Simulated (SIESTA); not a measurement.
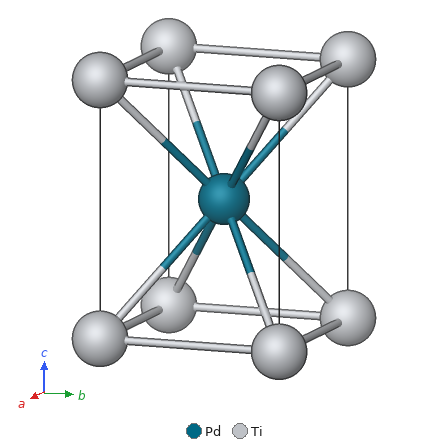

System: TiPd, space group P4/mmm (No. 123). The picture shows the conventional cell.

Starting cell:
```
Pd Ti
1.0
     2.81471    0.00000    0.00000
     0.00000    2.81471    0.00000
     0.00000    0.00000    3.86576
Pd Ti
1 1
Direct
  0.50000 0.50000 0.50000
  0.00000 0.00000 0.00000
```

Computed with SIESTA 5.4.2: DFT in numerical atomic orbitals with pseudopotentials, no spin polarisation; energies at scaled volumes of the given cell, shape and fractions fixed, counted from the fit's minimum, third-order Birch-Murnaghan fit. Level: PBEsol.

k mesh 9×9×7; occupations Fermi–Dirac; smearing width 0.05 eV; potentials PseudoDojo 0.4 standard, converted to PSML, two zetas on semicore shells; program settings basis DZP, mesh cutoff 800 Ry.

What does the calculation give for the energy against volume? The volume takes the values 14.39, 14.70, 15.01, 15.31, 15.62, 15.93, 16.23 Å³/atom.

A third-order Birch–Murnaghan fit gives V0 = 14.97 Å³/atom, B0 = 176 GPa and B′ = 5.0. The energy is 13.18 meV/atom at volume 14.39 Å³/atom and 49.75 meV/atom at 16.23 Å³/atom; the lowest computed point is at volume 15.01 Å³/atom (0.03 meV/atom).

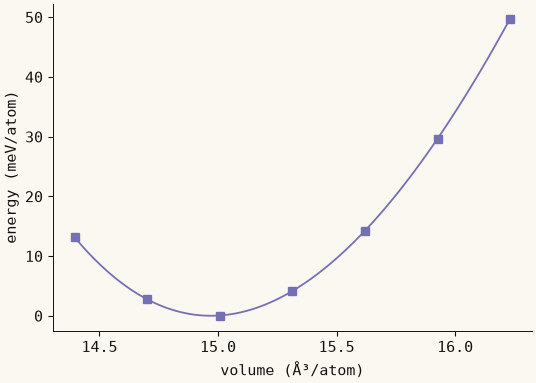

Caveats: mulliken charges of long orbitals; the atomic fractions, and in a volume scan the shape, are frozen while scaling, which makes layered, chain and framework solids too stiff.

Timing: the PBEsol equation of state behind this (2 atoms in its input) took 11 min (wall time) on one thread of Arm Neoverse V1. The host was shared with other jobs, which can slow a run.
